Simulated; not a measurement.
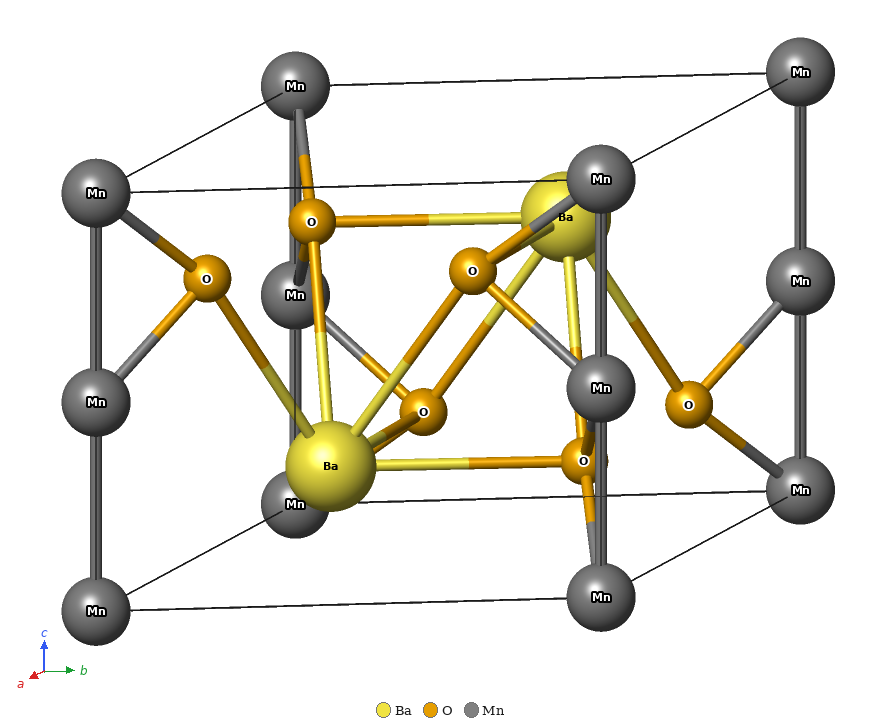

Structure drawing (ball-and-stick), viewed slightly off an axis. The edges of the simulation cell are marked.

```cif
data_structure
_symmetry_space_group_name_H-M 'P 1'
_symmetry_Int_Tables_number 1
_cell_length_a 5.6318
_cell_length_b 5.6318
_cell_length_c 4.7535
_cell_angle_alpha 90.000
_cell_angle_beta 90.000
_cell_angle_gamma 120.000
_cell_volume 130.57
loop_
_atom_site_label
_atom_site_type_symbol
_atom_site_fract_x
_atom_site_fract_y
_atom_site_fract_z
_atom_site_occupancy
Ba1 Ba 0.33330 0.66670 0.75000 1
Ba2 Ba 0.66660 0.33330 0.25000 1
O1 O 0.15800 0.31600 0.25000 1
O2 O 0.84200 0.15800 0.75000 1
O3 O 0.68400 0.84200 0.25000 1
O4 O 0.84200 0.68400 0.75000 1
O5 O 0.15800 0.84200 0.25000 1
O6 O 0.31600 0.15800 0.75000 1
Mn1 Mn 0.00000 0.00000 0.00000 1
Mn2 Mn 0.00000 0.00000 0.50000 1
```

Theory: DFT, PAW plane waves, PBE+U. Numerical settings: a basis cut at 420 eV, 5×5×5 k-mesh, Fermi-Dirac smearing of 0.1 eV, U_eff = 3.50 eV on Mn d, collinear spins.

> Give the magnetic order and the moments.

In the lowest state found: antiferromagnetic (within this cell). Site moments: 1 Mn +2.6 μB and 1 Mn −2.6 μB. The net spin moment of the whole cell is 0.0 μB.

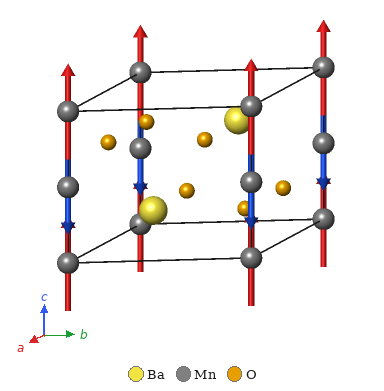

Arrows are the site magnetic moments above 0.25 μB (those induced on non-metal atoms are left out); longer means larger, and red and blue are up and down (without spin-orbit coupling the axis itself is arbitrary).

About the cell: it is a structure as deposited in the Crystallography Open Database, scaled to 96.8 % of the listed volume, and it is unrelaxed. It was the input of a calculation with the program.

At this level of theory the cell isn't at rest (force components up to 1.2 eV/Å), so its distances can differ from those at equilibrium, the more so the softer the solid, and its magnetic state may change on relaxation.

Time and hardware: the run behind this (10 atoms in its input) took 65 s on 2 threads of Intel Xeon 6975P-C (Granite Rapids). Launch command: `dft run input.yaml --threads 2 --pin off --max-ram 5120MiB --backend cpu --events-out ev --progress --plain --runs-dir out`. The host was shared with other jobs. The program was a development build.
